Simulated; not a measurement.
# Calculations on MgV2O6

### Relaxation

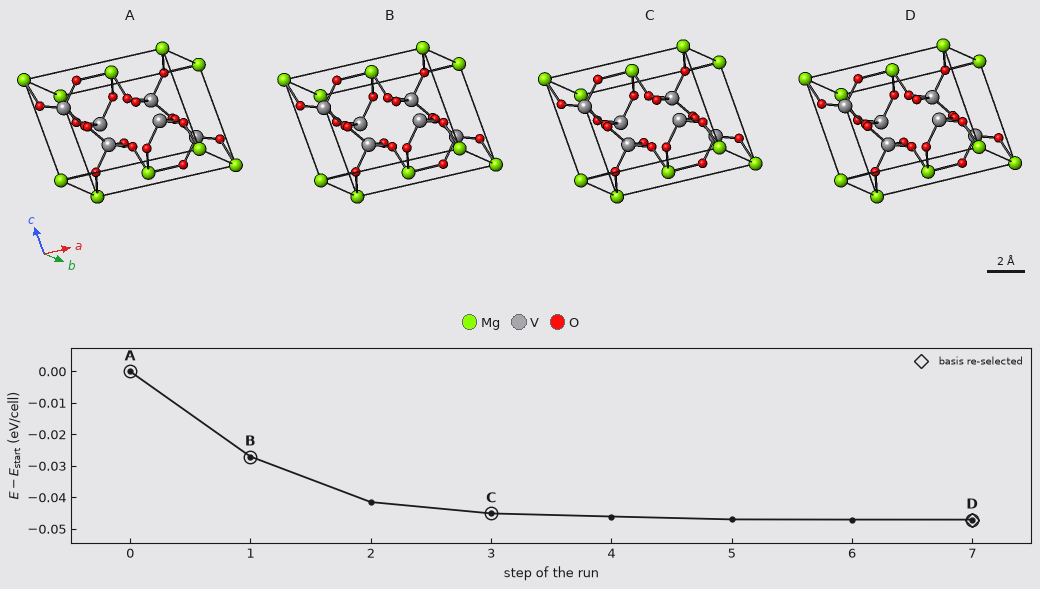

Frames of a relaxation of solid MgV2O6 (set up in C2/m), marked on the history of the run. The picture is a ball-and-stick view of the conventional cell (2 times the calculation's cell), seen from a free direction. Lengths and directions refer to the drawn axes.

Case: volume × 1.03, shape and atoms relaxed.

Method: DFT r2SCAN, scalar-relativistic, plane waves, PAW. Set-up: plane-wave cutoff 500 eV; k-point mesh 8 × 8 × 4; occupations gaussian; smearing width 0.02 eV; no spin polarisation; cell relaxed at fixed volume; force threshold 0.01 eV/Å; at most 30 steps.

Question: What happens along the run?

Answer: The largest moves relative to the cell, 0.087 Å, are those of O atoms. By element the largest moves are O 0.087 Å, V 0.064 Å. Mg stays in place. The drawn cell changes at constant volume: a 9.418 → 9.398 Å (−0.2 %), b 3.473 → 3.437 Å (−1.1 %), c 6.850 → 6.867 Å (+0.2 %), β 111.6° → 110.1°. Some distances before and after: O–V 2.163 → 2.133 Å, O–V 1.671 → 1.649 Å, Mg–O 2.050 → 2.030 Å, Mg–O 2.199 → 2.180 Å. Bond angles that change, for instance: Mg–O–V 136.6° → 138.7°. The space group stays C2/m (No. 12). The energy falls by 47.0 meV per cell of the calculation in 6 accepted moves (7 points after the start). Largest force component: 0.6 eV/Å at the start, 0.0067 eV/Å at the end. The pressure goes from −5.57 to −0.69 GPa. At 1 point the geometry stayed and the basis and grid were re-selected for the new cell (energy shift of less than 0.05 meV per cell of the calculation at most each time). The run took 5.3 min on 2 threads of Intel(R) Xeon(R) Processor @ 2.50GHz (Skylake/Cascade Lake) (shared host), peak memory 1 GiB. Energy changes below include the shifts from bases selected anew. From step 0 to 1: O atoms move most (0.02 Å), energy −27.0 meV per cell of the calculation. From step 1 to 3: O atoms move most (0.06 Å), energy −18.0 meV per cell of the calculation. From step 3 to 7: energy −2.0 meV per cell of the calculation.

```csv
step,"E − E(0), meV/atom","largest force component, eV/Å","pressure, GPa",note
0,0.00,0.6036,-5.57,
1,-3.00,0.3082,-3.71,
2,-4.61,0.1028,-1.40,
3,-5.01,0.0589,-0.84,
4,-5.12,0.1188,-0.71,
5,-5.22,0.0381,-0.65,
6,-5.22,0.0069,-0.69,
7,-5.23,0.0067,-0.69,"same geometry, new basis"
```

### Relaxation

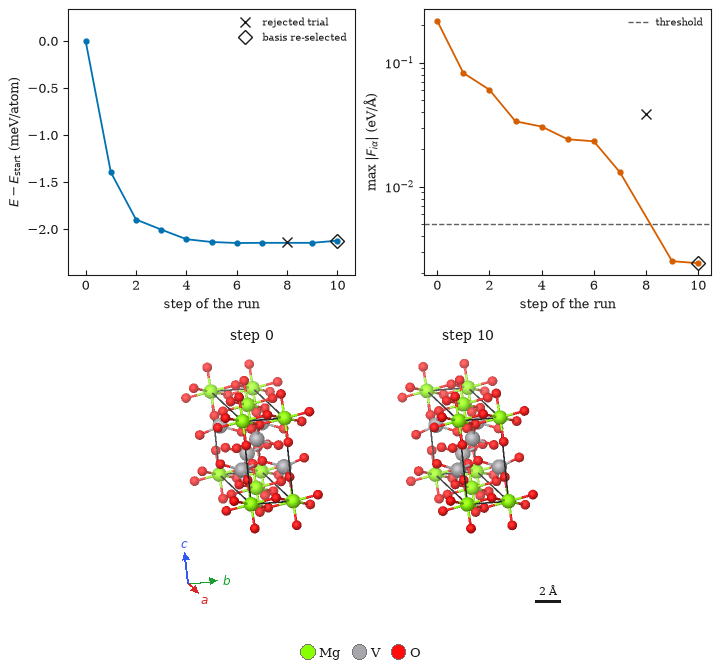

First and last geometry of a relaxation of crystalline MgV$_{2}$O$_{6}$ (set up in C2/m), with the history of the run. The picture is a ball-and-stick view of the conventional cell (2 times the calculation's cell), seen slightly off an axis. Lengths and directions refer to the drawn axes.

The calculation used DFT r2SCAN, scalar-relativistic, plane waves, PAW. Set-up: plane-wave cutoff 500 eV; k-point mesh 8 × 8 × 4; occupations gaussian; smearing width 0.02 eV; no spin polarisation; cell and atoms relaxed; force threshold 0.005 eV/Å; at most 80 steps.

Read the history and describe the run.

Answer. It converged. The energy falls by 2.1 meV per atom in 8 accepted moves (10 points after the start). The largest force component goes from 0.22 to 0.0024 eV/Å. Pressure: −2.32 GPa at the start and 0.02 GPa at the end. The line search rejected the trial step at point 8 of the run, counted from 0. The SCF was repeated once at an unchanged geometry on a basis and grid sized afresh for the cell, which shifted the energy by less than 0.05 meV per atom at most. The largest moves relative to the cell, 0.023 Å, are those of O atoms. By element the largest moves are O 0.023 Å, V 0.020 Å. Mg stays in place. Cell: a 9.279 → 9.326 Å (+0.5 %), b 3.502 → 3.439 Å (−1.8 %), c 6.731 → 6.783 Å (+0.8 %), β 111.8° → 111.6°. Volume −0.4 %. Among the contacts that change: O–V 2.112 → 2.141 Å, Mg–O 2.198 → 2.178 Å, O–V 1.853 → 1.835 Å, O–V 1.665 → 1.654 Å. Bond angles that change, for instance: O–V–O 141.7° → 139.2°, V–O–V 141.7° → 139.2°. The space group stays C2/m (No. 12).

| step | E − E(0), meV/atom | largest force component, eV/Å | pressure, GPa | volume, Å³/atom | note |
| --- | --- | --- | --- | --- | --- |
| 0 | 0.00 | 0.2172 | -2.32 | 11.285 |  |
| 1 | -1.39 | 0.0826 | -0.88 | 11.208 |  |
| 2 | -1.90 | 0.0605 | 0.15 | 11.154 |  |
| 3 | -2.00 | 0.0336 | 0.20 | 11.161 |  |
| 4 | -2.11 | 0.0305 | 0.10 | 11.191 |  |
| 5 | -2.14 | 0.0241 | 0.01 | 11.211 |  |
| 6 | -2.15 | 0.0232 | 0.02 | 11.222 |  |
| 7 | -2.14 | 0.0131 | 0.01 | 11.234 |  |
| 8 | -2.14 | 0.0386 | -0.07 | 11.241 | rejected |
| 9 | -2.14 | 0.0025 | 0.02 | 11.237 |  |
| 10 | -2.12 | 0.0024 | 0.02 | 11.237 | same geometry, new basis |

### A change

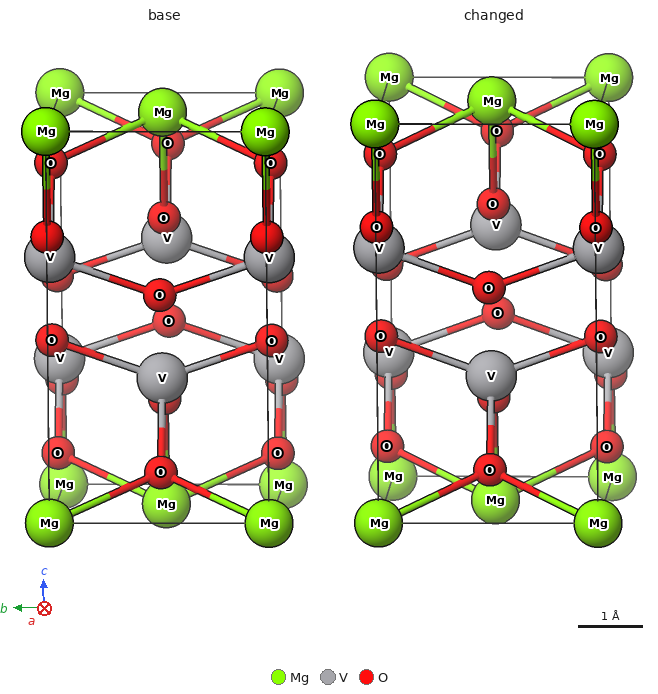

Left: a crystal of MgV2O6 (set up in C2/m). Right: the same structure after one change, at the same scale. Style: ball-and-stick. Shown: the conventional cell (2 times the calculation's cell), from a free direction. Lengths and directions refer to the drawn axes.

Level of theory: DFT r2SCAN, scalar-relativistic, plane waves, PAW. Set-up: plane-wave cutoff 500 eV; k-point mesh 8 × 8 × 4; occupations gaussian; smearing width 0.02 eV; no spin polarisation.

Which change leads from the left to the right?

Answer. The volume is changed by +3.0 %. The cell's shape and the atoms are relaxed at that volume.

What does the change do?

Answer. The energy changes by less than 1 meV per atom. Pressure: 0.0 GPa before, −0.7 GPa after. Cell: a 9.326 → 9.398 Å (+0.8 %), b 3.439 → 3.437 Å (−0.1 %), c 6.783 → 6.867 Å (+1.2 %), β 111.6° → 110.1°. Volume +3.0 %. The largest moves relative to the cell, 0.087 Å, are those of O atoms. Largest moves by element: O 0.087 Å, V 0.064 Å. Mg stays in place. Some distances before and after: O–V 1.654 → 1.649 Å, O–V 1.835 → 1.839 Å. The space group stays C2/m (No. 12).
